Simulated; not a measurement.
# Si6H2O13: geometry relaxation (part 4 of 4)

Si6H2O13 (slab, 21 atoms in the cell); DFT PBE+D3(BJ), scalar-relativistic, plane waves, PAW, no spin polarisation; cutoff 420 eV, 3×3×1 k-mesh, Gaussian smearing of 0.05 eV. The structure derives from an entry of the Crystallography Open Database. The input holds or restrains some coordinates. It belongs to a series of runs on one base structure; here: 1 H2O a cell, flat, over a hollow Si-O-O site.

Geometry of the input (Å; fractional positions):
```
4.9153  0.0000  0.0000
0.0000  5.4221  0.0000
0.0000  0.0000  25.9269
O  0.7268  0.7798  0.3086
O  0.9311  0.2202  0.3309
Si 0.2331  0.3333  0.3401
Si 0.7331  0.0000  0.3512
O  0.4311  0.1131  0.3604
O  0.2268  0.5536  0.3828
O  0.8421  0.8869  0.4054
Si 0.0339  0.6667  0.4278
O  0.8421  0.4464  0.4501
O  0.2297  0.7729  0.4731
O  0.4340  0.2134  0.4938
Si 0.7357  0.3265  0.5038
Si 0.2364  -0.0036  0.5154
O  0.9352  0.1092  0.5236
O  0.7116  0.5458  0.5471
O  0.3462  0.8785  0.5694
Si 0.4484  0.6032  0.5838
O  0.3070  0.4179  0.6188
O  0.6875  0.1463  0.6955
H  0.5127  0.2371  0.6955
H  0.8283  0.2769  0.6955
```

## Trajectory as extended XYZ, continued
```
21
Lattice="4.9153 0.0000 0.0000 0.0000 5.4221 0.0000 0.0000 0.0000 25.9269" Properties=species:S:1:pos:R:3:forces:R:3 step=16 energy=-11238.88846
O     3.5726    4.2280    8.0000   -0.2490   0.4439   0.5300
O     4.5766    1.1941    8.5796    1.4878   1.5573  -0.4934
Si    1.1456    1.8074    8.8179   -1.0060  -0.1912   2.3106
Si    3.6032    0.0000    9.1063    0.4703  -3.6610  -2.1637
O     2.1189    0.6133    9.3446   -0.9556   1.5463  -0.4151
O     1.1150    3.0015    9.9242    0.5535  -0.4738  -0.8438
O     4.1390    4.8088   10.5109    0.3035   0.2364   1.0934
Si    0.1665    3.6147   11.0905   -0.7481   0.7712   0.0087
O     4.1390    2.4206   11.6701    0.0117  -0.1849   0.1159
O     1.1244    4.2373   12.2487    0.0291   0.0443  -0.1254
O     2.1528    1.1895   12.9566   -0.0125  -0.1520   0.1211
Si    3.6337    1.8559   13.1153    0.0532  -0.2758  -0.2702
Si    1.1477   -0.0298   13.3964    0.1301   0.0793   0.1271
O     4.6049    0.6503   13.6383    0.0600   0.0849   0.0535
O     3.6443    3.1279   14.1334    0.2392   0.2147  -0.2128
O     1.5635    4.6386   14.7914   -0.2984  -0.1058  -0.0022
Si    2.6507    3.5349   15.3708   -0.1788  -0.0488   0.1311
O     2.3239    2.3177   16.2833   -0.0093  -0.0583  -0.0125
O     3.4511   -0.5046   16.2934    0.2218   0.3195   0.1105
H     3.0830    0.4386   16.1948   -0.0018  -0.0487   0.0522
H     4.4033   -0.4656   16.5140   -0.1048  -0.0901  -0.1151
21
Lattice="4.9153 0.0000 0.0000 0.0000 5.4221 0.0000 0.0000 0.0000 25.9269" Properties=species:S:1:pos:R:3:forces:R:3 step=17 energy=-11238.93595
O     3.5726    4.2280    8.0000   -0.2490   0.4441   0.5302
O     4.5766    1.1941    8.5796    1.4883   1.5579  -0.4934
Si    1.1456    1.8074    8.8179   -1.0068  -0.1929   2.3087
Si    3.6032    0.0000    9.1063    0.4701  -3.6645  -2.1629
O     2.1189    0.6133    9.3446   -0.9558   1.5488  -0.4147
O     1.1150    3.0015    9.9242    0.5549  -0.4786  -0.8445
O     4.1390    4.8088   10.5109    0.2999   0.2278   1.0973
Si    0.1665    3.6147   11.0905   -0.6763   0.8517   0.0724
O     4.1390    2.4206   11.6701    0.0741  -0.2487  -0.0686
O     1.1291    4.2416   12.2460   -0.0077   0.0361  -0.1033
O     2.1785    1.1636   12.9939    0.0329  -0.1269   0.0927
Si    3.6547    1.8511   13.1144   -0.0519  -0.3026  -0.0626
Si    1.1588   -0.0460   13.4185    0.1178  -0.0315  -0.0385
O     4.6287    0.6555   13.6543    0.0249   0.1475   0.0383
O     3.6645    3.1500   14.0998    0.0522   0.2259  -0.0910
O     1.5239    4.5777   14.8094   -0.1226  -0.0764   0.0918
Si    2.6669    3.5079   15.3571    0.0712  -0.1665   0.1451
O     2.4040    2.2501   16.2438   -0.0520   0.1512  -0.0663
O     3.5158   -0.5307   16.2431    0.3376   0.1459   0.1334
H     3.1533    0.4227   16.1879    0.0310  -0.0644  -0.0002
H     4.4964   -0.5231   16.3537   -0.4327   0.0174  -0.1659
21
Lattice="4.9153 0.0000 0.0000 0.0000 5.4221 0.0000 0.0000 0.0000 25.9269" Properties=species:S:1:pos:R:3:forces:R:3 step=18 energy=-11238.96488
O     3.5726    4.2280    8.0000   -0.2490   0.4471   0.5338
O     4.5766    1.1941    8.5796    1.4886   1.5576  -0.4940
Si    1.1456    1.8074    8.8179   -1.0098  -0.1913   2.3101
Si    3.6032    0.0000    9.1063    0.4707  -3.6668  -2.1677
O     2.1189    0.6133    9.3446   -0.9555   1.5493  -0.4131
O     1.1150    3.0015    9.9242    0.5577  -0.4850  -0.8558
O     4.1390    4.8088   10.5109    0.3024   0.2247   1.1068
Si    0.1665    3.6147   11.0905   -0.6849   0.8491   0.0702
O     4.1390    2.4206   11.6701    0.0567  -0.3755  -0.0258
O     1.1336    4.2410   12.2415    0.0115   0.0891   0.0171
O     2.2063    1.1315   13.0284    0.0908  -0.0478   0.0355
Si    3.6720    1.8423   13.1201   -0.0268   0.0169   0.0137
Si    1.1740   -0.0661   13.4358   -0.0113  -0.1725  -0.0315
O     4.6554    0.6627   13.6709    0.0839   0.1281   0.0350
O     3.6739    3.1740   14.0777   -0.0780  -0.0130  -0.1099
O     1.4953    4.5300   14.8305   -0.2081   0.0914  -0.1181
Si    2.6823    3.4954   15.3573    0.2124  -0.0315   0.0249
O     2.4593    2.2276   16.2324   -0.0911  -0.0269  -0.0066
O     3.5333   -0.5230   16.1988    0.7166   0.0098   0.0596
H     3.1614    0.4281   16.1405    0.0161   0.0005   0.0633
H     4.5290   -0.5041   16.1634   -0.6937   0.0480  -0.0491
21
Lattice="4.9153 0.0000 0.0000 0.0000 5.4221 0.0000 0.0000 0.0000 25.9269" Properties=species:S:1:pos:R:3:forces:R:3 step=19 energy=-11238.97768
O     3.5726    4.2280    8.0000   -0.2488   0.4459   0.5320
O     4.5766    1.1941    8.5796    1.4884   1.5577  -0.4942
Si    1.1456    1.8074    8.8179   -1.0095  -0.1925   2.3083
Si    3.6032    0.0000    9.1063    0.4709  -3.6661  -2.1634
O     2.1189    0.6133    9.3446   -0.9558   1.5496  -0.4131
O     1.1150    3.0015    9.9242    0.5591  -0.4851  -0.8526
O     4.1390    4.8088   10.5109    0.3011   0.2212   1.1059
Si    0.1665    3.6147   11.0905   -0.6868   0.8630   0.0502
O     4.1390    2.4206   11.6701    0.1221  -0.3494  -0.1481
O     1.1352    4.2459   12.2382   -0.0077   0.0215  -0.0342
O     2.2284    1.1175   13.0426    0.0333  -0.0732  -0.0164
Si    3.6824    1.8468   13.1217   -0.0588  -0.0859   0.0245
Si    1.1831   -0.0721   13.4377   -0.0163   0.0194  -0.0417
O     4.6772    0.6813   13.6779    0.1043   0.0900   0.0506
O     3.6686    3.1937   14.0534   -0.0537   0.0639   0.0063
O     1.4778    4.5182   14.8321   -0.0116  -0.0397   0.0460
Si    2.6926    3.4938   15.3488    0.0334  -0.0142   0.1470
O     2.4736    2.2086   16.2043   -0.0524   0.1224  -0.0286
O     3.5647   -0.5249   16.1886    0.8237   0.0152  -0.1199
H     3.1698    0.4215   16.1877    0.0225  -0.0479  -0.0753
H     4.5528   -0.4714   16.0142   -0.8580  -0.0167   0.1150
21
Lattice="4.9153 0.0000 0.0000 0.0000 5.4221 0.0000 0.0000 0.0000 25.9269" Properties=species:S:1:pos:R:3:forces:R:3 step=20 energy=-11238.98976
O     3.5726    4.2280    8.0000   -0.2489   0.4477   0.5332
O     4.5766    1.1941    8.5796    1.4886   1.5586  -0.4946
Si    1.1456    1.8074    8.8179   -1.0098  -0.1960   2.3081
Si    3.6032    0.0000    9.1063    0.4721  -3.6686  -2.1608
O     2.1189    0.6133    9.3446   -0.9562   1.5500  -0.4137
O     1.1150    3.0015    9.9242    0.5598  -0.4803  -0.8427
O     4.1390    4.8088   10.5109    0.2968   0.2232   1.0971
Si    0.1665    3.6147   11.0905   -0.6839   0.8827   0.0691
O     4.1390    2.4206   11.6701    0.1147  -0.3429  -0.0978
O     1.1330    4.2494   12.2394   -0.0200   0.0355  -0.0149
O     2.2286    1.1205   13.0427    0.0473  -0.0668  -0.0265
Si    3.6797    1.8530   13.1250   -0.0471   0.0019   0.0128
Si    1.1816   -0.0658   13.4379    0.0130  -0.0431  -0.0442
O     4.6797    0.6919   13.6820    0.0480   0.0974   0.0571
O     3.6582    3.2015   14.0564   -0.0311   0.0047  -0.0440
O     1.4749    4.5315   14.8366   -0.0605  -0.0075  -0.0086
Si    2.6897    3.5100   15.3576    0.0144  -0.1127   0.0872
O     2.4659    2.2313   16.2199   -0.0309   0.0903  -0.0743
O     3.5724   -0.5110   16.1721    0.3134   0.1050  -0.0888
H     3.1684    0.4312   16.1447    0.0234  -0.0633   0.0581
H     4.5376   -0.4486   15.9510   -0.3021  -0.0179   0.0881
21
Lattice="4.9153 0.0000 0.0000 0.0000 5.4221 0.0000 0.0000 0.0000 25.9269" Properties=species:S:1:pos:R:3:forces:R:3 step=21 energy=-11238.98672 accepted=F
O     3.5726    4.2280    8.0000   -0.2504   0.4418   0.5200
O     4.5766    1.1941    8.5796    1.4932   1.5668  -0.4974
Si    1.1456    1.8074    8.8179   -1.0050  -0.2174   2.2907
Si    3.6032    0.0000    9.1063    0.4823  -3.6715  -2.1192
O     2.1189    0.6133    9.3446   -0.9626   1.5534  -0.4169
O     1.1150    3.0015    9.9242    0.5746  -0.4321  -0.7562
O     4.1390    4.8088   10.5109    0.2667   0.2296   1.0196
Si    0.1665    3.6147   11.0905   -0.8274   0.9353   0.0616
O     4.1390    2.4206   11.6701    0.1703  -0.3298  -0.1092
O     1.0982    4.2720   12.2526    0.0400  -0.0857   0.0021
O     2.2929    1.0639   13.0508    0.0426  -0.0462  -0.0351
Si    3.6945    1.8766   13.1397   -0.0364  -0.0719  -0.1038
Si    1.1910   -0.0603   13.4573   -0.0635   0.1906   0.0620
O     4.7502    0.7924   13.7387   -0.0158   0.0102   0.0258
O     3.5902    3.2562   14.0173    0.0319  -0.0554   0.1138
O     1.4270    4.5307   14.8681    0.0944   0.0191   0.0349
Si    2.6673    3.5229   15.3627   -0.1839  -0.2257  -0.0600
O     2.4401    2.2401   16.2104    0.0910  -0.0121  -0.0126
O     3.6057   -0.5571   16.1730    0.0497   0.1382   0.0019
H     3.2541    0.4001   16.1793   -0.0257  -0.1012  -0.0422
H     4.5640   -0.5684   15.9298    0.0338   0.1643   0.0186
21
Lattice="4.9153 0.0000 0.0000 0.0000 5.4221 0.0000 0.0000 0.0000 25.9269" Properties=species:S:1:pos:R:3:forces:R:3 step=22 energy=-11239.00111
O     3.5726    4.2280    8.0000   -0.2495   0.4478   0.5305
O     4.5766    1.1941    8.5796    1.4908   1.5624  -0.4960
Si    1.1456    1.8074    8.8179   -1.0086  -0.2065   2.3031
Si    3.6032    0.0000    9.1063    0.4765  -3.6718  -2.1454
O     2.1189    0.6133    9.3446   -0.9591   1.5515  -0.4157
O     1.1150    3.0015    9.9242    0.5670  -0.4582  -0.8051
O     4.1390    4.8088   10.5109    0.2857   0.2265   1.0648
Si    0.1665    3.6147   11.0905   -0.7596   0.8941   0.0578
O     4.1390    2.4206   11.6701    0.1390  -0.3339  -0.1139
O     1.1166    4.2576   12.2462    0.0064  -0.0215  -0.0037
O     2.2612    1.0881   13.0411    0.0362  -0.0259  -0.0274
Si    3.6860    1.8624   13.1306   -0.0212  -0.0173  -0.0322
Si    1.1864   -0.0647   13.4467   -0.0213   0.0322   0.0305
O     4.7142    0.7404   13.7102    0.0386   0.0308   0.0444
O     3.6257    3.2240   14.0399   -0.0052  -0.0101   0.0313
O     1.4546    4.5311   14.8520    0.0039   0.0050  -0.0035
Si    2.6798    3.5147   15.3625   -0.0397  -0.0493  -0.0432
O     2.4554    2.2373   16.2194    0.0040  -0.0215   0.0099
O     3.5832   -0.5206   16.1706   -0.0211   0.0360   0.0167
H     3.1814    0.4179   16.1699    0.0145  -0.0001  -0.0027
H     4.5401   -0.4657   15.9425    0.0230   0.0297  -0.0002
21
Lattice="4.9153 0.0000 0.0000 0.0000 5.4221 0.0000 0.0000 0.0000 25.9269" Properties=species:S:1:pos:R:3:forces:R:3 step=23 energy=-11239.00426
O     3.5726    4.2280    8.0000   -0.2498   0.4474   0.5298
O     4.5766    1.1941    8.5796    1.4922   1.5639  -0.4964
Si    1.1456    1.8074    8.8179   -1.0071  -0.2094   2.3008
Si    3.6032    0.0000    9.1063    0.4777  -3.6683  -2.1404
O     2.1189    0.6133    9.3446   -0.9611   1.5508  -0.4165
O     1.1150    3.0015    9.9242    0.5738  -0.4421  -0.7908
O     4.1390    4.8088   10.5109    0.3044   0.2236   1.0629
Si    0.1665    3.6147   11.0905   -0.8014   0.8789   0.0772
O     4.1390    2.4206   11.6701    0.1576  -0.3364  -0.1261
O     1.1050    4.2495   12.2584    0.0037  -0.0146  -0.0148
O     2.3159    1.0333   13.0305    0.0003  -0.0002   0.0069
Si    3.7061    1.8596   13.1353    0.0153  -0.0109  -0.0354
Si    1.2047   -0.0728   13.4561   -0.0050   0.0077   0.0586
O     4.7700    0.7845   13.7365   -0.0045   0.0049   0.0053
O     3.6091    3.2210   14.0401    0.0075  -0.0041  -0.0024
O     1.4488    4.5199   14.8654   -0.0190  -0.0257  -0.0238
Si    2.6715    3.4995   15.3694    0.0682   0.0780   0.0062
O     2.4588    2.2148   16.2201    0.0081   0.0330  -0.0022
O     3.5819   -0.5150   16.1670   -0.0401  -0.0580  -0.0210
H     3.1774    0.4246   16.1619    0.0151  -0.0273   0.0152
H     4.5398   -0.4580   15.9396   -0.0358   0.0091   0.0071
21
Lattice="4.9153 0.0000 0.0000 0.0000 5.4221 0.0000 0.0000 0.0000 25.9269" Properties=species:S:1:pos:R:3:forces:R:3 step=24 energy=-11239.00520
O     3.5726    4.2280    8.0000   -0.2498   0.4472   0.5296
O     4.5766    1.1941    8.5796    1.4920   1.5639  -0.4963
Si    1.1456    1.8074    8.8179   -1.0069  -0.2095   2.3005
Si    3.6032    0.0000    9.1063    0.4773  -3.6682  -2.1407
O     2.1189    0.6133    9.3446   -0.9609   1.5508  -0.4165
O     1.1150    3.0015    9.9242    0.5737  -0.4420  -0.7907
O     4.1390    4.8088   10.5109    0.3044   0.2229   1.0636
Si    0.1665    3.6147   11.0905   -0.7873   0.8909   0.0929
O     4.1390    2.4206   11.6701    0.1557  -0.3524  -0.1250
O     1.1050    4.2490   12.2593   -0.0020   0.0046  -0.0050
O     2.3172    1.0320   13.0332    0.0035  -0.0005   0.0157
Si    3.7081    1.8586   13.1354   -0.0067   0.0014  -0.0179
Si    1.2052   -0.0740   13.4594    0.0105  -0.0134  -0.0079
O     4.7713    0.7843   13.7392   -0.0050   0.0026   0.0081
O     3.6133    3.2213   14.0396   -0.0025   0.0038   0.0045
O     1.4488    4.5146   14.8654   -0.0168  -0.0005  -0.0225
Si    2.6773    3.5018   15.3694    0.0230   0.0060   0.0060
O     2.4702    2.2207   16.2258   -0.0112  -0.0128   0.0068
O     3.5746   -0.5175   16.1723   -0.0107  -0.0322   0.0052
H     3.1654    0.4186   16.1789    0.0111   0.0309  -0.0138
H     4.5310   -0.4507   15.9460    0.0087   0.0065   0.0033
```

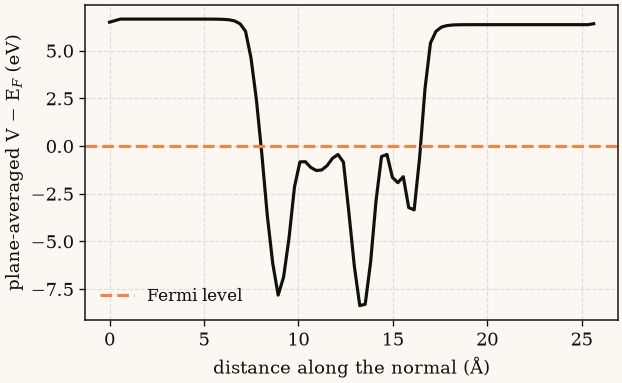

Fig. 1: Plane average of the electrostatic potential energy of an electron across the cell, from the Fermi level. The vacuum level lies 6.36 eV above the Fermi level on the upper side and 6.65 eV on the lower.

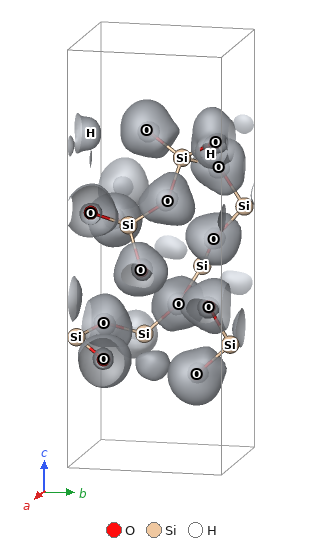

Fig. 2: Isosurface of the ELF at 0.7 (grey), seen slightly off an axis. Core shells and regions of very low density are left out. Sticks mark near contacts. Counts are for one cell; the picture repeats the cell along the surface.  Values along some short contacts: Si–O (1.55 Å): the ELF peaks at about 0.80 between the atoms, which marks a polar covalent bond. In a PAW calculation such maps are meaningful between the atoms, not at the nuclei.

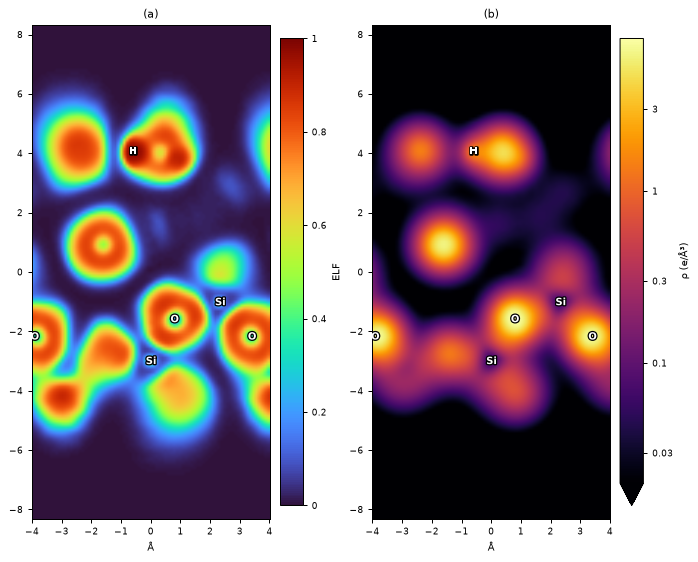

Fig. 3: (a) electron localisation function; (b) valence pseudo-density on the (110) plane of the calculation cell, a cut from vacuum to vacuum. The plane passes through Si, O and H nuclei. Si–O (1.62 Å): ρ is about 1.2 e/Å³ halfway; the ELF peaks at about 0.85 between the atoms, which marks a shared but strongly polarised pair. The density dies away to nearly zero in the vacuum.

## Results in brief

| quantity | value |
| --- | --- |
| outcome | converged under the restraints of the input |
| electrons treated | 104 |
| free energy | −11239.0052 eV |
| vacuum level above the Fermi level, top face | 6.36 eV |
| vacuum level above the Fermi level, bottom face | 6.65 eV |
| Fermi energy | −2.569 eV |
| gap on the k-point mesh | 0.32 eV |
| final volume | 690.98 Å³ |
| vacuum level above the Fermi level (upper face) | 6.36 eV |
| largest force (length of the vector) at the end, held atoms and coordinates included | 4.274 eV/Å |
| hardware | 2 threads of Arm Neoverse V2, 24 GiB of memory available, shared host |
| wall time | 7.9 min (CPU time 16 min) |
| peak memory | 1.1 GiB |

## Notes

The electronic state found may not be the lowest one. Notes on the run: the exchange-correlation potential is rough where the density is thin.
